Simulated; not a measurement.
**Al7Ga8P16: geometry relaxation (part 2 of 2)**

Al7Ga8P16 (defect cell, 31 atoms in the cell); DFT PBE, scalar-relativistic, plane waves, PAW, spin-polarised; cutoff 420 eV, 3×3×3 k-mesh, Gaussian smearing of 0.01 eV, collinear spins. The structure derives from a Materials Project entry. It belongs to a series of runs on one base structure; here: Al vacancy (site c), charge +0, atoms relaxed at the host's cell, started again with a moment of 3 μB.

**Output, continued**
```
  k-point 1 ↑: bands = ["-8.9046", "-8.9020", "-8.9005", "-8.8950", "-8.8925", "-8.8924", "-8.8913", "-8.8884", "-8.8795", "-8.8747", "-8.8716", "-8.8670", "-8.8610", "-8.8559", "-8.8516", "-8.8433", "-8.8340", "-8.8331", "-8.8330", "-8.8321", "-8.8271", "-8.8226", "-8.8194", "-8.8102", "-8.7865", "-8.7819", "-8.7810", "-8.7804", "-8.7787", "-8.7771", "-8.7760", "-8.7740", "-8.7728", "-8.7711", "-8.7706", "-8.7695", "-8.7673", "-8.7658", "-8.7647", "-8.7617", "-6.1295", "-5.5375", "-5.1985", "-5.1811", "-4.8944", "-4.7533", "-4.6529", "-4.4362", "-4.4207", "-4.3533", "-4.2460", "-4.1440", "-4.1240", "-4.0046", "-3.9446", "-3.7962", "-0.4709", "-0.4291", "-0.3638", "-0.2999", "-0.0765", "0.1360", "0.2641", "0.3852", "0.5781", "0.5973", "0.7104", "0.9854", "1.0938", "1.8180", "1.9095", "2.3329", "2.3691", "2.4637", "2.5119", "2.6031", "2.6548", "2.7411", "2.9670", "3.0225", "3.0998", "3.1137", "3.2784", "3.3726", "3.5731", "3.5838", "3.5852", "3.6736", "3.6880", "3.7496", "3.8489", "3.9134", "3.9492", "4.1170", "4.1366", "4.2653", "4.3057", "4.5163", "4.5685", "4.7218", "4.8957", "5.1252", "5.2312", "5.5683", "7.5757", "7.6366", "7.8883", "8.1282", "8.1831", "8.4083", "8.4433", "8.5647", "8.7237", "8.8176", "8.8379", "9.0622", "9.1033", "9.1198", "9.2169", "9.2372", "9.2954", "9.3596", "9.6943", "9.7613", "9.8990", "9.9537", "9.9919", "10.0670", "10.1453", "10.1735", "10.2393", "10.2813", "10.2949", "10.3337", "10.4264"]
  k-point 2 ↑: bands = ["-8.9085", "-8.9016", "-8.8951", "-8.8946", "-8.8932", "-8.8923", "-8.8892", "-8.8873", "-8.8844", "-8.8766", "-8.8656", "-8.8654", "-8.8638", "-8.8624", "-8.8490", "-8.8378", "-8.8352", "-8.8343", "-8.8327", "-8.8312", "-8.8297", "-8.8293", "-8.8174", "-8.8057", "-8.7879", "-8.7835", "-8.7825", "-8.7781", "-8.7760", "-8.7756", "-8.7746", "-8.7746", "-8.7714", "-8.7711", "-8.7705", "-8.7702", "-8.7701", "-8.7684", "-8.7647", "-8.7604", "-6.1329", "-5.5538", "-5.0846", "-5.0477", "-5.0468", "-4.9640", "-4.5513", "-4.4984", "-4.3263", "-4.2978", "-4.2684", "-4.1828", "-4.0903", "-4.0314", "-3.9379", "-3.7975", "-0.6819", "-0.2655", "-0.1812", "-0.1720", "-0.1108", "-0.0581", "0.0550", "0.4095", "0.5352", "0.7692", "0.8986", "0.9294", "1.0095", "1.7644", "1.9188", "2.2873", "2.3787", "2.5486", "2.5549", "2.5705", "2.6636", "2.7004", "2.9584", "3.0093", "3.0910", "3.1173", "3.2570", "3.3943", "3.5484", "3.5881", "3.6008", "3.6641", "3.7002", "3.7640", "3.8570", "3.9236", "3.9315", "4.1399", "4.1574", "4.2519", "4.2928", "4.4654", "4.5938", "4.6890", "4.9214", "5.1413", "5.2330", "5.5658", "7.4841", "7.7553", "7.8853", "8.1724", "8.2259", "8.3653", "8.5212", "8.5556", "8.6349", "8.6602", "8.8251", "8.9484", "9.1425", "9.1685", "9.2148", "9.2848", "9.3318", "9.4633", "9.7048", "9.8874", "9.9007", "9.9715", "10.0092", "10.0292", "10.0630", "10.0946", "10.2221", "10.2658", "10.3037", "10.3437", "10.3707"]
  k-point 5 ↓: bands = ["-8.9074", "-8.8953", "-8.8941", "-8.8917", "-8.8881", "-8.8872", "-8.8843", "-8.8834", "-8.8816", "-8.8722", "-8.8625", "-8.8620", "-8.8613", "-8.8588", "-8.8461", "-8.8356", "-8.8324", "-8.8322", "-8.8309", "-8.8291", "-8.8272", "-8.8266", "-8.8152", "-8.8038", "-8.7858", "-8.7823", "-8.7804", "-8.7760", "-8.7757", "-8.7755", "-8.7726", "-8.7724", "-8.7711", "-8.7689", "-8.7685", "-8.7675", "-8.7672", "-8.7663", "-8.7625", "-8.7581", "-5.8751", "-5.4678", "-5.3086", "-5.3052", "-5.0367", "-4.7739", "-4.6836", "-4.6376", "-4.4238", "-4.1619", "-3.9190", "-3.9144", "-3.8848", "-3.6146", "-3.6073", "-3.5906", "-0.5615", "-0.4737", "-0.4647", "-0.3581", "-0.2313", "-0.1302", "-0.0908", "0.0876", "0.2281", "0.8810", "1.4703", "1.6240", "1.9837", "2.0412", "2.0499", "2.1100", "2.1306", "2.1615", "2.4652", "2.5614", "2.7089", "2.7126", "3.0377", "3.0932", "3.1592", "3.2028", "3.2318", "3.5751", "3.6101", "3.7556", "3.7830", "3.8240", "3.8641", "3.8946", "4.0380", "4.0881", "4.1407", "4.1836", "4.3387", "4.4190", "4.5383", "4.5578", "4.5825", "4.6083", "4.6113", "5.3257", "5.5584", "5.5866", "7.5618", "7.7215", "7.7925", "8.3611", "8.4570", "8.5322", "8.6008", "8.6208", "8.6430", "8.7282", "8.9760", "9.0135", "9.0580", "9.2728", "9.3678", "9.4198", "9.5214", "9.6324", "9.6640", "9.6920", "9.7559", "9.8595", "9.8905", "10.0645", "10.1183", "10.3829", "10.4419", "10.4702", "10.5882", "10.5889", "10.6230"]
--- Relaxed structure (2 steps of the walk, 2 accepted, 0 SCFs on fresh bases) ---
  F+E_penalty+E_count = -46129.46716190 eV   max|allowed force component| = 6.470e-3 eV/Å
  atoms:
    - { symbol: Al, position: [0.5030327824, 0.24796193670000005, 0.25] }
    - { symbol: Al, position: [-0.002038063299999948, 0.7530327824000002, 0.25] }
    - { symbol: Al, position: [0.25000000000000006, 0.5, 0.25] }
    - { symbol: Al, position: [0.5020380633000001, 0.7520380633000001, 0.7550708457000002] }
    - { symbol: Al, position: [0.75, 0.5, 0.75] }
    - { symbol: Al, position: [0.24999999999999994, -5.551115123125783e-17, 0.75] }
    - { symbol: Al, position: [-0.0030327824000000725, 0.24696721759999996, 0.7449291543000001] }
    - { symbol: Ga, position: [0.2546269060000001, 0.751502494275, 0.0017609335249999943] }
    - { symbol: Ga, position: [-0.00150249427499993, 0.00025843924999999126, 0.0031244117249999903] }
    - { symbol: Ga, position: [0.501502494275, 0.5046269060000002, 0.0017609335249999943] }
    - { symbol: Ga, position: [0.75025843925, 0.248497505725, 0.0031244117249999903] }
    - { symbol: Ga, position: [-0.0028659724750000853, 0.495373094, 0.496875588275] }
    - { symbol: Ga, position: [0.24537309399999996, 0.24713402752499997, 0.496875588275] }
    - { symbol: Ga, position: [0.7497415607500001, 0.7528659724750001, 0.49823906647500005] }
    - { symbol: Ga, position: [0.502865972475, -0.0002584392500000212, 0.49823906647500005] }
    - { symbol: P, position: [0.7495864081000001, -0.00041359189999998214, 0.49207539580000004] }
    - { symbol: P, position: [0.49981618820000007, 0.24952891180000003, 0.4992194559] }
    - { symbol: P, position: [-0.0004710882000000527, 0.7498161882, 0.4992194559] }
    - { symbol: P, position: [0.251105899425, 0.501105899425, 0.50150520525] }
    - { symbol: P, position: [0.5075110123000001, 0.7575110123, 0.0079246042] }
    - { symbol: P, position: [0.7503094559000001, 0.5005967323000001, 0.0007805441] }
    - { symbol: P, position: [0.2505967323, 0.00030945589999997747, 0.0007805441] }
    - { symbol: P, position: [-0.0003993058249999737, 0.249600694175, -0.0015052052499999978] }
    - { symbol: P, position: [0.7504135919000001, 0.24248898770000005, 0.25] }
    - { symbol: P, position: [0.5003993058250001, 0.49889410057500005, 0.25] }
    - { symbol: P, position: [0.9924889877000002, 1.0004135919, 0.25] }
    - { symbol: P, position: [0.248894100575, 0.750399305825, 0.25] }
    - { symbol: P, position: [0.5004710882000001, 0.9996905441000001, 0.7502872764000001] }
    - { symbol: P, position: [0.7496905441, 0.7504710882, 0.7502872764000001] }
    - { symbol: P, position: [0.2494032677000001, 0.25018381180000004, 0.7497127236000001] }
    - { symbol: P, position: [1.0001838118, 0.4994032677, 0.7497127236000001] }
--- Löwdin populations: 31 sites ---
  site symbol       q [e]    m [muB]
     0     Al      2.6289     0.0012
     1     Al      2.6289     0.0012
     2     Al      2.6170     0.0161
     3     Al      2.6289     0.0012
     4     Al      2.6198     0.0097
     5     Al      2.6198     0.0097
     6     Al      2.6289     0.0012
     7     Ga     12.9455    -0.0015
     8     Ga     12.9455    -0.0015
     9     Ga     12.9455    -0.0015
    10     Ga     12.9455    -0.0015
    11     Ga     12.9455    -0.0015
    12     Ga     12.9455    -0.0015
    13     Ga     12.9455    -0.0015
    14     Ga     12.9455    -0.0015
    15      P      5.0770     0.3728
    16      P      5.1564     0.0310
    17      P      5.1564     0.0310
    18      P      5.1529     0.0261
    19      P      5.0770     0.3728
    20      P      5.1564     0.0310
    21      P      5.1564     0.0310
    22      P      5.1529     0.0261
    23      P      5.0770     0.3728
    24      P      5.1529     0.0261
    25      P      5.0770     0.3728
    26      P      5.1529     0.0261
    27      P      5.1564     0.0310
    28      P      5.1564     0.0310
    29      P      5.1564     0.0310
    30      P      5.1564     0.0310
  spilling = 0.004355 (of n_electrons = 205.000000)
```

**File populations.tsv**
```
# site	symbol	l	j	q_up	q_dn
# orbitals = lowdin
# n_electrons = 205.000000
# spilling = 0.004355
0	Al	0_3S	-	0.435161	0.436212
0	Al	1_3P	-	0.879876	0.877611
1	Al	0_3S	-	0.435161	0.436212
1	Al	1_3P	-	0.879876	0.877611
2	Al	0_3S	-	0.438671	0.437576
2	Al	1_3P	-	0.877858	0.862863
3	Al	0_3S	-	0.435161	0.436212
3	Al	1_3P	-	0.879876	0.877611
4	Al	0_3S	-	0.436856	0.436412
4	Al	1_3P	-	0.877902	0.868619
5	Al	0_3S	-	0.436856	0.436412
5	Al	1_3P	-	0.877902	0.868619
6	Al	0_3S	-	0.435161	0.436212
6	Al	1_3P	-	0.879876	0.877611
7	Ga	0_4S	-	0.547855	0.549245
7	Ga	1_4P	-	0.931150	0.931888
7	Ga	2_3D	-	4.993007	4.992402
8	Ga	0_4S	-	0.547855	0.549245
8	Ga	1_4P	-	0.931150	0.931888
8	Ga	2_3D	-	4.993007	4.992402
9	Ga	0_4S	-	0.547855	0.549245
9	Ga	1_4P	-	0.931150	0.931888
9	Ga	2_3D	-	4.993007	4.992402
10	Ga	0_4S	-	0.547855	0.549245
10	Ga	1_4P	-	0.931150	0.931888
10	Ga	2_3D	-	4.993007	4.992402
11	Ga	0_4S	-	0.547855	0.549245
11	Ga	1_4P	-	0.931150	0.931888
11	Ga	2_3D	-	4.993007	4.992402
12	Ga	0_4S	-	0.547855	0.549245
12	Ga	1_4P	-	0.931150	0.931888
12	Ga	2_3D	-	4.993007	4.992402
13	Ga	0_4S	-	0.547855	0.549245
13	Ga	1_4P	-	0.931150	0.931888
13	Ga	2_3D	-	4.993007	4.992402
14	Ga	0_4S	-	0.547855	0.549245
14	Ga	1_4P	-	0.931150	0.931888
14	Ga	2_3D	-	4.993007	4.992402
15	P	0_3S	-	0.746714	0.721136
15	P	1_3P	-	1.978180	1.630933
16	P	0_3S	-	0.680253	0.679161
16	P	1_3P	-	1.913481	1.883543
17	P	0_3S	-	0.680253	0.679161
17	P	1_3P	-	1.913481	1.883543
18	P	0_3S	-	0.680028	0.679011
18	P	1_3P	-	1.909471	1.884345
19	P	0_3S	-	0.746714	0.721136
19	P	1_3P	-	1.978180	1.630933
20	P	0_3S	-	0.680253	0.679161
20	P	1_3P	-	1.913481	1.883543
21	P	0_3S	-	0.680253	0.679161
21	P	1_3P	-	1.913481	1.883543
22	P	0_3S	-	0.680028	0.679011
22	P	1_3P	-	1.909471	1.884345
23	P	0_3S	-	0.746714	0.721136
23	P	1_3P	-	1.978180	1.630933
24	P	0_3S	-	0.680028	0.679011
24	P	1_3P	-	1.909471	1.884345
25	P	0_3S	-	0.746714	0.721136
25	P	1_3P	-	1.978180	1.630933
26	P	0_3S	-	0.680028	0.679011
26	P	1_3P	-	1.909471	1.884345
27	P	0_3S	-	0.680253	0.679161
27	P	1_3P	-	1.913481	1.883543
28	P	0_3S	-	0.680253	0.679161
28	P	1_3P	-	1.913481	1.883543
29	P	0_3S	-	0.680253	0.679161
29	P	1_3P	-	1.913481	1.883543
30	P	0_3S	-	0.680253	0.679161
30	P	1_3P	-	1.913481	1.883543
```

**Trajectory as extended XYZ (Å, eV, eV/Å), 2 frames, from step=1 to step=2**
```
31
Lattice="0.0000 7.7922 5.5020 0.0000 -7.7922 5.5020 7.7922 0.0000 -5.5020" Properties=species:S:1:pos:R:3:forces:R:3 step=1 energy=-46129.46716
Al    1.9480    1.9875    2.7565    0.0000  -0.0013  -0.0057
Al    1.9480   -5.8836    2.7565    0.0000   0.0013  -0.0057
Al    1.9480   -1.9480    2.7510    0.0000   0.0000   0.0000
Al    5.8836   -1.9480    2.7455   -0.0013   0.0000   0.0057
Al    5.8441    1.9480    2.7510    0.0000   0.0000   0.0000
Al    5.8441    1.9480   -2.7510    0.0000   0.0000   0.0000
Al    5.8046   -1.9480   -2.7565    0.0013   0.0000   0.0057
Ga    0.0137   -3.8717    5.5260    0.0048   0.0002   0.0028
Ga    0.0243   -0.0137   -0.0240    0.0002  -0.0048  -0.0028
Ga    0.0137   -0.0243    5.5260    0.0048  -0.0002   0.0028
Ga    0.0243    3.9098    5.4780    0.0002   0.0048  -0.0028
Ga    3.8717   -3.8824   -0.0240   -0.0002   0.0048  -0.0028
Ga    3.8717   -0.0137   -0.0240   -0.0002  -0.0048  -0.0028
Ga    3.8824   -0.0243    5.5260   -0.0048  -0.0002   0.0028
Ga    3.8824    3.9204    0.0240   -0.0048   0.0002   0.0028
P     3.8343    5.8441    1.4145    0.0047   0.0000   0.0013
P     3.8900    1.9503    1.3762    0.0065   0.0025  -0.0030
P     3.8900   -5.8464    1.3762    0.0065  -0.0025  -0.0030
P     3.9078   -1.9480    1.3794    0.0043   0.0000   0.0059
P     0.0617   -1.9480    6.9165   -0.0047   0.0000   0.0013
P     0.0061    1.9458    6.8782   -0.0065  -0.0025  -0.0030
P     0.0061    1.9503    1.3762   -0.0065   0.0025  -0.0030
P    -0.0117   -1.9480    1.3794   -0.0043   0.0000   0.0059
P     1.9480    3.9578    4.0874    0.0000  -0.0047  -0.0013
P     1.9480    0.0117    4.1226    0.0000   0.0043  -0.0059
P     1.9480   -0.0617    9.5894    0.0000   0.0047  -0.0013
P     1.9480   -3.9078    4.1226    0.0000  -0.0043  -0.0059
P     5.8464   -3.8900    4.1258    0.0025  -0.0065   0.0030
P     5.8464   -0.0061    4.1258    0.0025   0.0065   0.0030
P     5.8419   -0.0061   -1.3762   -0.0025   0.0065   0.0030
P     5.8419    3.9022    4.1258   -0.0025  -0.0065   0.0030
31
Lattice="0.0000 7.7922 5.5020 0.0000 -7.7922 5.5020 7.7922 0.0000 -5.5020" Properties=species:S:1:pos:R:3:forces:R:3 step=2 energy=-46129.46716
Al    1.9480    1.9875    2.7565    0.0000  -0.0013  -0.0057
Al    1.9480   -5.8836    2.7565    0.0000   0.0013  -0.0057
Al    1.9480   -1.9480    2.7510    0.0000   0.0000   0.0000
Al    5.8836   -1.9480    2.7455   -0.0013   0.0000   0.0057
Al    5.8441    1.9480    2.7510    0.0000   0.0000   0.0000
Al    5.8441    1.9480   -2.7510    0.0000   0.0000   0.0000
Al    5.8046   -1.9480   -2.7565    0.0013   0.0000   0.0057
Ga    0.0137   -3.8717    5.5260    0.0048   0.0002   0.0028
Ga    0.0243   -0.0137   -0.0240    0.0002  -0.0048  -0.0028
Ga    0.0137   -0.0243    5.5260    0.0048  -0.0002   0.0028
Ga    0.0243    3.9098    5.4780    0.0002   0.0048  -0.0028
Ga    3.8717   -3.8824   -0.0240   -0.0002   0.0048  -0.0028
Ga    3.8717   -0.0137   -0.0240   -0.0002  -0.0048  -0.0028
Ga    3.8824   -0.0243    5.5260   -0.0048  -0.0002   0.0028
Ga    3.8824    3.9204    0.0240   -0.0048   0.0002   0.0028
P     3.8343    5.8441    1.4145    0.0047   0.0000   0.0013
P     3.8900    1.9503    1.3762    0.0065   0.0025  -0.0030
P     3.8900   -5.8464    1.3762    0.0065  -0.0025  -0.0030
P     3.9078   -1.9480    1.3794    0.0043   0.0000   0.0059
P     0.0617   -1.9480    6.9165   -0.0047   0.0000   0.0013
P     0.0061    1.9458    6.8782   -0.0065  -0.0025  -0.0030
P     0.0061    1.9503    1.3762   -0.0065   0.0025  -0.0030
P    -0.0117   -1.9480    1.3794   -0.0043   0.0000   0.0059
P     1.9480    3.9578    4.0874    0.0000  -0.0047  -0.0013
P     1.9480    0.0117    4.1226    0.0000   0.0043  -0.0059
P     1.9480   -0.0617    9.5894    0.0000   0.0047  -0.0013
P     1.9480   -3.9078    4.1226    0.0000  -0.0043  -0.0059
P     5.8464   -3.8900    4.1258    0.0025  -0.0065   0.0030
P     5.8464   -0.0061    4.1258    0.0025   0.0065   0.0030
P     5.8419   -0.0061   -1.3762   -0.0025   0.0065   0.0030
P     5.8419    3.9022    4.1258   -0.0025  -0.0065   0.0030
```

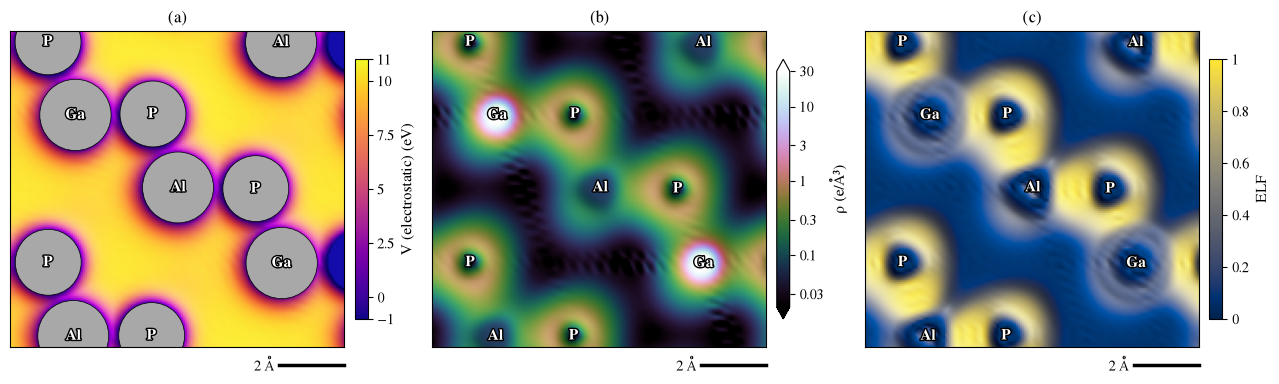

**Figure 1.** (a) electrostatic potential energy of an electron; (b) valence charge density (pseudo); (c) ELF on the (100) plane of the calculation cell. Grey discs, where drawn, cover atomic cores. The plane passes through Al, Ga and P nuclei. Ga–P (2.37 Å): the density is about 0.5 e/Å³ at the midpoint; the ELF is about 0.75 at the midpoint. The density dies away to nearly zero in the voids. Outside the cores the potential energy rises away from the atoms and is highest about 2.1 Å from the nearest atoms; outside the discs it spans about 11 eV, and its zero is arbitrary. The plotted fields are those of the smooth pseudo-waves, so they aren't physical inside the PAW spheres.

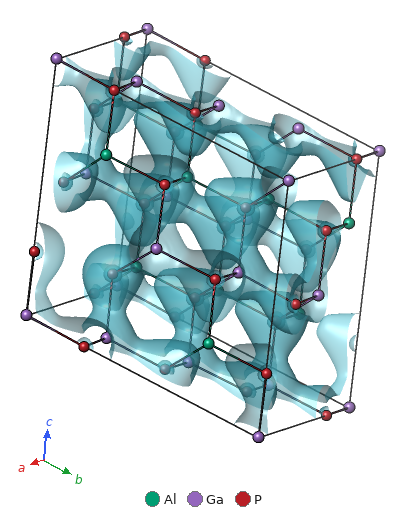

**Figure 2.** Isosurface of the valence pseudo-density at 0.3 e/Å³ (cyan), seen slightly off an axis. Sticks mark near contacts. The outline is the calculation cell. At this value the density is joined into sheets; it holds about 75 % of the electrons treated as valence (semicore included). On the grid the lowest density along these lines, outside the cores, is 0.48 e/Å³ (Ga–P, 2.37 Å) and 0.39 e/Å³ (Al–P, 2.38 Å).

**Results in brief**

| quantity | value |
| --- | --- |
| outcome | converged |
| electrons treated | 205 |
| free energy | −46129.4672 eV |
| Fermi energy | 5.353 eV |
| gap on the k-point mesh | none (metallic) |
| net moment of the cell | 1.89 μB |
| integrated absolute moment | 2.00 μB |
| final volume | 668.14 Å³ |
| largest force (length of the vector) at the end | 0.008 eV/Å |
| hardware | 4 threads of Arm Neoverse V1, 24 GiB of memory available, shared host |
| wall time | 2.3 min (CPU time 9.1 min) |
| peak memory | 2.4 GiB |
